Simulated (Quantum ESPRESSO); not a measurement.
**Single-point calculation of AlNi3 (part 3 of 3)**

Continued. System: AlNi3 (4 atoms in the cell). Method: Kohn-Sham DFT of a periodic cell, LDA, GBRV 1.5 LDA, spin-polarised (Quantum ESPRESSO 7.5); cutoff 612.26 eV, 8×8×8 k-mesh, fermi-dirac of 0.05 eV, collinear spins. The structure derives from a Materials Project entry. The volume is scaled by 1.02.

Geometry of the input (Å; fractional positions):
```
3.5464  0.0000  0.0000
0.0000  3.5464  0.0000
0.0000  0.0000  3.5464
Ni 0.5000  0.5000  0.0000
Ni 0.5000  0.0000  0.5000
Ni 0.0000  0.5000  0.5000
Al 0.0000  0.0000  0.0000
```

## Log, continued
```
          k = 0.0000 0.1250 0.2500 (  1528 PWs)   bands (ev):

   -86.5947 -86.5719 -86.5684 -47.4904 -47.4826 -47.4728 -47.4473 -47.4402
   -47.4283 -47.3559 -47.3359 -47.3259   6.2968  10.9812  11.6618  12.2259
    12.3567  12.4418  12.6158  13.6142  13.8555  14.1299  14.2703  14.7183
    14.7764  14.9911  15.1151  15.3563  15.5890  17.3440  18.4583  22.2102
    23.1731  23.8117  24.9694  25.7358  26.9979  27.5980  28.4485  29.0095
    31.7677  33.5473

          k = 0.0000 0.1250 0.3750 (  1532 PWs)   bands (ev):

   -86.5907 -86.5758 -86.5684 -47.4816 -47.4731 -47.4653 -47.4502 -47.4441
   -47.4245 -47.3711 -47.3415 -47.3294   7.1916   9.8581  11.9279  12.3478
    12.4429  12.7385  12.7857  13.4905  13.5654  13.9781  14.0302  14.3809
    14.5605  14.7379  14.9321  15.0862  15.5798  18.4084  19.7640  21.0746
    22.6848  23.0460  24.1638  25.3896  27.4888  28.3413  29.0867  30.1061
    31.4233  32.7742

          k = 0.0000 0.1250-0.5000 (  1526 PWs)   bands (ev):

   -86.5882 -86.5783 -86.5684 -47.4735 -47.4689 -47.4677 -47.4484 -47.4470
   -47.4226 -47.3783 -47.3439 -47.3313   8.0727   8.8329  12.0967  12.3336
    12.5025  12.7440  13.0646  13.4065  13.5954  13.7789  14.0195  14.1912
    14.5047  14.6125  14.7433  15.0871  15.5784  19.4836  19.8208  21.2063
    21.3983  22.6926  24.4771  24.9129  27.0242  28.7735  30.4381  31.1029
    31.3486  32.2733

          k = 0.0000 0.2500 0.2500 (  1554 PWs)   bands (ev):

   -86.5921 -86.5730 -86.5700 -47.4932 -47.4751 -47.4629 -47.4543 -47.4417
   -47.4175 -47.3742 -47.3420 -47.3200   6.8427  11.2852  11.3031  12.1818
    12.3557  12.5330  12.8492  13.2973  13.6564  13.8979  14.4477  14.5323
    14.6468  14.8862  14.9285  15.3811  15.5490  16.6392  19.3034  20.8173
    22.7907  25.4067  25.6540  25.9713  26.0170  27.4621  27.9327  30.9816
    31.1971  31.9777

          k = 0.0000 0.2500 0.3750 (  1538 PWs)   bands (ev):

   -86.5884 -86.5760 -86.5706 -47.4928 -47.4656 -47.4614 -47.4524 -47.4444
   -47.4082 -47.3905 -47.3486 -47.3182   7.7024  10.2608  11.6568  12.2754
    12.4114  12.7937  12.9198  13.2902  13.3561  13.9984  14.1158  14.3741
    14.5563  14.6614  14.8920  15.1904  15.2720  17.0761  19.1962  20.4780
    22.9840  23.6256  25.7469  26.3298  26.8114  28.0822  29.8042  29.9256
    30.2791  31.5289

          k = 0.0000 0.2500-0.5000 (  1526 PWs)   bands (ev):

   -86.5859 -86.5783 -86.5707 -47.4920 -47.4635 -47.4601 -47.4485 -47.4470
   -47.4043 -47.3978 -47.3516 -47.3180   8.5189   9.3276  11.8358  12.2809
    12.4603  12.8225  13.1263  13.1382  13.6208  13.7238  14.0887  14.1431
    14.5810  14.5838  14.9084  14.9837  15.2422  17.8893  18.0201  21.7133
    22.1607  23.1143  25.3954  26.8180  27.0775  29.0329  29.2506  29.2595
    30.3312  32.8151

          k = 0.0000 0.3750 0.3750 (  1542 PWs)   bands (ev):

   -86.5849 -86.5767 -86.5732 -47.5017 -47.4565 -47.4564 -47.4515 -47.4454
   -47.4080 -47.3962 -47.3568 -47.3113   8.4929  10.7241  10.8648  12.3504
    12.4103  12.8840  12.9557  13.1983  13.3678  13.9774  14.1205  14.3535
    14.5024  14.6008  14.6377  15.0129  15.1767  16.5774  17.7397  21.5074
    23.3886  24.1494  24.8445  26.1857  27.1281  28.3965  29.1065  29.2207
    31.2455  33.7274

          k = 0.0000 0.3750-0.5000 (  1548 PWs)   bands (ev):

   -86.5824 -86.5783 -86.5742 -47.5049 -47.4550 -47.4512 -47.4485 -47.4469
   -47.4163 -47.3918 -47.3606 -47.3090   9.2011  10.0226  11.0984  12.3014
    12.4157  12.9134  13.0314  13.1233  13.6585  13.6906  14.1918  14.2137
    14.4302  14.5845  14.6426  14.9121  15.0651  16.8727  16.8771  22.5440
    23.1301  23.6287  25.1104  25.9954  27.5656  27.6279  28.0615  29.9867
    33.3369  33.6477

          k = 0.0000-0.5000-0.5000 (  1516 PWs)   bands (ev):

   -86.5783 -86.5783 -86.5783 -47.5094 -47.4485 -47.4485 -47.4469 -47.4469
   -47.4263 -47.3873 -47.3648 -47.3059   9.8082  10.4635  10.4635  12.1058
    12.3968  12.9557  13.1076  13.1076  13.6815  13.6815  14.2343  14.3116
    14.3116  14.3669  14.6627  14.7704  15.0196  16.5507  16.5507  23.6569
    23.7061  23.7061  23.9267  26.7392  26.8389  27.0091  27.0091  31.5297
    34.9343  35.4807

          k = 0.1250 0.1250 0.1250 (  1524 PWs)   bands (ev):

   -86.5967 -86.5692 -86.5692 -47.4972 -47.4824 -47.4824 -47.4415 -47.4415
   -47.4292 -47.3507 -47.3267 -47.3267   5.9225  11.3133  11.8633  11.8633
    12.2513  12.4776  12.4776  13.6806  14.1508  14.1508  14.7041  14.7041
    14.9724  14.9724  15.1691  15.6310  16.2594  16.9299  16.9299  23.3255
    23.3255  24.1262  25.0283  25.4087  25.4087  28.8160  28.8160  30.2910
    31.2966  32.6437

          k = 0.1250 0.1250 0.2500 (  1526 PWs)   bands (ev):

   -86.5938 -86.5720 -86.5692 -47.4947 -47.4774 -47.4724 -47.4471 -47.4392
   -47.4247 -47.3676 -47.3311 -47.3257   6.4802  11.0868  11.7041  12.1862
    12.2423  12.5559  12.6509  13.4591  13.8531  13.9830  14.3355  14.6061
    14.7286  14.9609  15.0030  15.5766  15.5833  17.5222  17.6491  22.8598
    23.1811  24.0434  24.0532  25.6653  26.2723  28.3393  29.1734  30.0862
    30.8675  33.3612

          k = 0.1250 0.1250 0.3750 (  1540 PWs)   bands (ev):

   -86.5900 -86.5759 -86.5692 -47.4864 -47.4710 -47.4697 -47.4529 -47.4330
   -47.4211 -47.3833 -47.3358 -47.3283   7.3632   9.9966  11.9429  12.2567
    12.4736  12.7599  12.7979  13.4201  13.5527  13.7247  14.2366  14.4075
    14.4906  14.7689  15.0007  15.0225  15.5215  18.5255  18.6043  21.4068
    21.4632  24.1465  24.4870  26.3943  26.8804  28.1305  29.5822  29.8344
    31.1111  33.3162

          k = 0.1250 0.1250-0.5000 (  1538 PWs)   bands (ev):

   -86.5875 -86.5783 -86.5692 -47.4765 -47.4758 -47.4669 -47.4565 -47.4285
   -47.4196 -47.3903 -47.3379 -47.3300   8.2214   9.0027  12.1473  12.1801
    12.5354  12.7811  13.1330  13.2898  13.5081  13.6513  14.1873  14.2264
    14.5201  14.5748  14.8320  15.0099  15.5027  19.1629  19.6550  20.2028
    20.5265  24.3057  24.8261  26.0597  27.2670  27.6112  29.1226  31.4037
    32.4986  32.7887

          k = 0.1250 0.2500 0.2500 (  1536 PWs)   bands (ev):

   -86.5913 -86.5730 -86.5708 -47.4967 -47.4767 -47.4693 -47.4450 -47.4354
   -47.4164 -47.3870 -47.3338 -47.3210   7.0184  11.2971  11.4365  12.1909
    12.2530  12.6239  12.8417  13.2581  13.6277  13.7836  14.4442  14.4728
    14.6715  14.7395  14.8568  15.4990  15.7637  16.7099  18.1713  21.2151
    23.6022  23.7878  24.3914  26.1254  26.7330  28.9519  29.2528  29.8388
    31.3455  33.1559

          k = 0.1250 0.2500 0.3750 (  1534 PWs)   bands (ev):

   -86.5877 -86.5760 -86.5712 -47.4943 -47.4778 -47.4693 -47.4432 -47.4288
   -47.4080 -47.4038 -47.3388 -47.3188   7.8628  10.3753  11.6237  12.3334
    12.4437  12.7458  12.9391  13.2616  13.4007  13.6788  14.3139  14.4677
    14.4980  14.5935  14.8246  15.2293  15.4000  17.1204  18.6266  20.0168
    22.0599  24.4361  24.8892  26.7967  27.2942  28.2501  29.6082  30.3874
    31.1834  33.0020

          k = 0.1250 0.2500-0.5000 (  1536 PWs)   bands (ev):

   -86.5853 -86.5783 -86.5713 -47.4921 -47.4778 -47.4708 -47.4428 -47.4249
   -47.4111 -47.4041 -47.3412 -47.3185   8.6498   9.4850  11.7224  12.3663
    12.5417  12.8767  12.9945  13.1900  13.5315  13.5408  14.2293  14.3313
    14.4886  14.5916  14.8084  14.9828  15.3390  17.8115  18.0494  20.3790
    20.9552  24.8098  25.5001  26.3674  27.2669  27.6536  30.1451  30.6481
    32.1005  33.0259

          k = 0.1250 0.3750 0.3750 (  1543 PWs)   bands (ev):

   -86.5845 -86.5767 -86.5737 -47.5019 -47.4774 -47.4698 -47.4341 -47.4269
   -47.4214 -47.3961 -47.3448 -47.3116   8.6287  10.8458  10.8628  12.3273
    12.5061  12.8100  13.0935  13.1057  13.4282  13.6901  14.2824  14.3696
    14.4237  14.6080  14.6952  15.1854  15.2083  16.5198  17.6299  20.3493
    22.8309  23.0098  25.2324  26.0596  28.3706  28.7671  29.4570  31.2661
    31.6114  33.9234

          k = 0.1250 0.3750-0.5000 (  1542 PWs)   bands (ev):

   -86.5821 -86.5783 -86.5745 -47.5048 -47.4746 -47.4711 -47.4334 -47.4275
   -47.4245 -47.3917 -47.3477 -47.3092   9.2893  10.1629  11.1081  12.2606
    12.5156  12.9319  13.0704  13.1131  13.6020  13.6109  14.1782  14.3004
    14.4634  14.5959  14.6389  15.0371  15.0997  16.7954  16.8191  21.0767
    21.8464  23.5767  25.0754  25.6924  28.0204  29.1503  30.2523  30.5254
    33.5302  33.8241

          k = 0.1250-0.5000-0.5000 (  1536 PWs)   bands (ev):

   -86.5783 -86.5783 -86.5783 -47.5094 -47.4711 -47.4711 -47.4403 -47.4244
   -47.4244 -47.3873 -47.3510 -47.3059   9.8036  10.6017  10.6017  11.9862
    12.4984  13.0703  13.0703  13.1633  13.6563  13.6563  14.0626  14.3950
    14.3950  14.4630  14.6469  14.9527  14.9891  16.4578  16.4578  21.8516
    22.4946  22.4946  24.2132  26.0592  28.6370  28.6370  29.6106  31.7548
    34.9726  34.9726

          k = 0.2500 0.2500 0.2500 (  1550 PWs)   bands (ev):

   -86.5890 -86.5730 -86.5730 -47.5003 -47.4791 -47.4791 -47.4279 -47.4279
   -47.4119 -47.4089 -47.3238 -47.3238   7.5316  11.2443  11.7996  11.7996
    12.3713  12.8239  12.8239  13.2042  13.5450  13.5450  14.4526  14.4552
    14.4552  14.7299  14.7299  15.5647  16.0655  16.9105  16.9105  21.8541
    21.8541  21.8660  26.5296  26.5296  27.0228  27.8233  31.1359  31.1359
    32.7015  33.9499

          k = 0.2500 0.2500 0.3750 (  1523 PWs)   bands (ev):

   -86.5859 -86.5761 -86.5729 -47.4986 -47.4860 -47.4832 -47.4273 -47.4249
   -47.4132 -47.4052 -47.3268 -47.3186   8.3236  10.6541  11.5074  12.2663
    12.5526  12.7860  12.9581  13.2618  13.4369  13.4749  14.2504  14.3930
    14.5211  14.6346  14.7449  15.4205  15.4874  17.1584  17.1913  20.3011
    20.4687  22.7333  25.6492  27.0593  27.6062  29.4395  31.1556  31.7720
    32.5930  34.1764

          k = 0.2500 0.2500-0.5000 (  1528 PWs)   bands (ev):

   -86.5837 -86.5783 -86.5729 -47.4940 -47.4885 -47.4881 -47.4343 -47.4243
   -47.4075 -47.4022 -47.3282 -47.3173   9.0142   9.9278  11.4739  12.5865
    12.5889  12.6790  13.0948  13.2568  13.3799  13.5155  14.1771  14.3431
    14.6437  14.6614  14.6822  14.9791  15.4188  17.2851  17.6245  19.5379
    19.9435  23.4567  24.6847  27.3510  28.0161  29.5777  31.2646  32.3642
    33.7922  34.1803

          k = 0.2500 0.3750 0.3750 (  1531 PWs)   bands (ev):

   -86.5832 -86.5767 -86.5749 -47.5027 -47.4926 -47.4876 -47.4465 -47.4120
   -47.4088 -47.3960 -47.3263 -47.3124   9.0006  10.8184  11.2347  12.1017
    12.7182  12.8791  12.9885  13.3479  13.4986  13.5225  14.0216  14.4291
    14.4510  14.6641  14.7550  15.3910  15.4228  16.3265  16.9659  19.6111
    21.1408  21.2125  23.9909  27.8708  29.8035  30.4103  31.7219  32.6269
    33.9961  34.5643

          k = 0.2500 0.3750-0.5000 (  1528 PWs)   bands (ev):

   -86.5812 -86.5783 -86.5754 -47.5048 -47.4915 -47.4910 -47.4543 -47.4102
   -47.4050 -47.3917 -47.3274 -47.3095   9.5019  10.5448  11.1677  12.1148
    12.7653  12.8629  13.0885  13.4298  13.5456  13.5715  13.9297  14.4197
    14.5024  14.6636  14.8457  14.9466  15.3511  16.4764  16.5683  19.7649
    20.3090  21.8887  22.9855  28.2247  30.5128  30.7649  32.0774  33.2913
    34.2846  34.3838

          k = 0.2500-0.5000-0.5000 (  1540 PWs)   bands (ev):

   -86.5783 -86.5783 -86.5783 -47.5094 -47.4911 -47.4911 -47.4631 -47.4049
   -47.4049 -47.3873 -47.3284 -47.3058   9.7919  10.9689  10.9689  11.7781
    12.7833  13.0286  13.0286  13.6273  13.6273  13.6332  13.8110  14.5263
    14.5263  14.6090  14.7073  14.8845  15.2300  16.1522  16.1522  20.3221
    20.9187  20.9187  21.9975  28.5958  31.4904  31.4904  32.3789  32.5352
    35.0632  35.0632

          k = 0.3750 0.3750 0.3750 (  1541 PWs)   bands (ev):

   -86.5814 -86.5767 -86.5767 -47.5047 -47.4995 -47.4995 -47.4655 -47.3978
   -47.3978 -47.3945 -47.3134 -47.3134   9.4671  10.8651  11.6685  11.6685
    12.9540  12.9726  12.9726  13.5515  13.5515  13.7389  13.8143  14.4098
    14.4098  14.7111  14.7111  15.5225  15.5351  16.0503  16.0503  19.7248
    20.0555  20.0555  22.3143  30.4002  30.4002  31.8586  34.3029  34.3030
    34.8717  35.9924

          k = 0.3750 0.3750-0.5000 (  1542 PWs)   bands (ev):

   -86.5798 -86.5783 -86.5767 -47.5054 -47.5038 -47.5015 -47.4728 -47.3967
   -47.3926 -47.3911 -47.3138 -47.3088   9.7035  11.0369  11.2997  11.8617
    12.9838  13.0288  13.1114  13.5791  13.5798  13.7278  13.9356  14.4071
    14.4418  14.6859  14.7853  15.0810  15.4786  15.9533  15.9984  19.2707
    19.7056  20.5672  21.3005  30.7023  31.4683  33.2042  34.0831  35.2471
    35.4250  35.6362

          k = 0.3750-0.5000-0.5000 (  1536 PWs)   bands (ev):

   -86.5783 -86.5783 -86.5783 -47.5093 -47.5045 -47.5045 -47.4800 -47.3918
   -47.3918 -47.3873 -47.3118 -47.3058   9.7796  11.3836  11.3836  11.6186
    13.1488  13.1488  13.1645  13.6098  13.6098  13.6335  14.1148  14.4959
    14.4959  14.5717  14.6948  15.0334  15.4332  15.7065  15.7065  19.3148
    19.9474  19.9474  20.3313  31.3440  33.1962  34.3783  34.3783  35.2654
    35.3081  35.3081

          k =-0.5000-0.5000-0.5000 (  1568 PWs)   bands (ev):

   -86.5782 -86.5782 -86.5782 -47.5093 -47.5093 -47.5093 -47.4861 -47.3873
   -47.3873 -47.3873 -47.3058 -47.3058   9.7743  11.5604  11.5604  11.5604
    13.3849  13.3849  13.3849  13.5707  13.5707  13.5707  14.3089  14.3089
    14.3089  14.5563  14.5563  15.2448  15.5066  15.5066  15.5066  18.9603
    19.6468  19.6468  19.6468  33.6478  33.6478  34.9582  34.9582  34.9582
    36.8539  36.8539

     the Fermi energy is    15.4266 ev

!    total energy              =   -1036.37313217 Ry
     estimated scf accuracy    <          6.7E-10 Ry
     smearing contrib. (-TS)   =      -0.00263305 Ry
     internal energy E=F+TS    =   -1036.37049911 Ry

     The total energy is F=E-TS. E is the sum of the following terms:
     one-electron contribution =    -694.40731747 Ry
     hartree contribution      =     380.10105137 Ry
     xc contribution           =    -109.60057702 Ry
     ewald contribution        =    -612.46365599 Ry

     total magnetization       =     0.55 Bohr mag/cell
     absolute magnetization    =     0.65 Bohr mag/cell

     convergence has been achieved in  17 iterations

     Forces acting on atoms (cartesian axes, Ry/au):

     atom    1 type  1   force =     0.00000000    0.00000000    0.00000000
     atom    2 type  1   force =     0.00000000    0.00000000    0.00000000
     atom    3 type  1   force =     0.00000000    0.00000000    0.00000000
     atom    4 type  2   force =     0.00000000    0.00000000    0.00000000

     Total force =     0.000000     Total SCF correction =     0.000000

     Computing stress (Cartesian axis) and pressure

          total   stress  (Ry/bohr**3)                   (kbar)     P=     -108.93
  -0.00074049   0.00000000   0.00000000         -108.93        0.00        0.00
   0.00000000  -0.00074049   0.00000000            0.00     -108.93        0.00
   0.00000000   0.00000000  -0.00074049            0.00        0.00     -108.93

=------------------------------------------------------------------------------=
   JOB DONE.
=------------------------------------------------------------------------------=
```

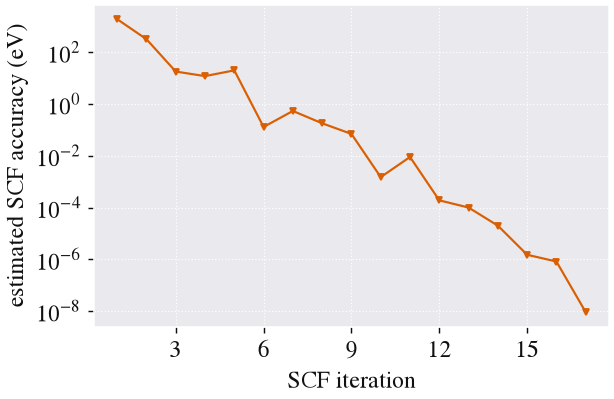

Convergence of the self-consistent field: estimated SCF accuracy against the iteration. The field takes 17 iterations in all.

## Key numbers

| quantity | value |
| --- | --- |
| outcome | converged |
| space group (tolerance 0.01 Å) | Pm-3m (221) |
| electrons treated | 57 |
| free energy | −14100.5748 eV |
| Fermi energy | 15.427 eV |
| gap on the k-point mesh | none (metallic) |
| net moment of the cell | 0.55 μB |
| integrated absolute moment | 0.65 μB |
| pressure | −10.89 GPa |
| largest force (length of the vector) | under 0.001 eV/Å |
| wall time | 54 s (CPU time 1.8 min) |
| peak memory | 0.32 GiB |

The cell is under a tension of 10.9 GPa at this level, so it is not at its equilibrium volume.

Hardware: 2 MPI ranks of Arm Neoverse V2. The host was shared with other jobs.
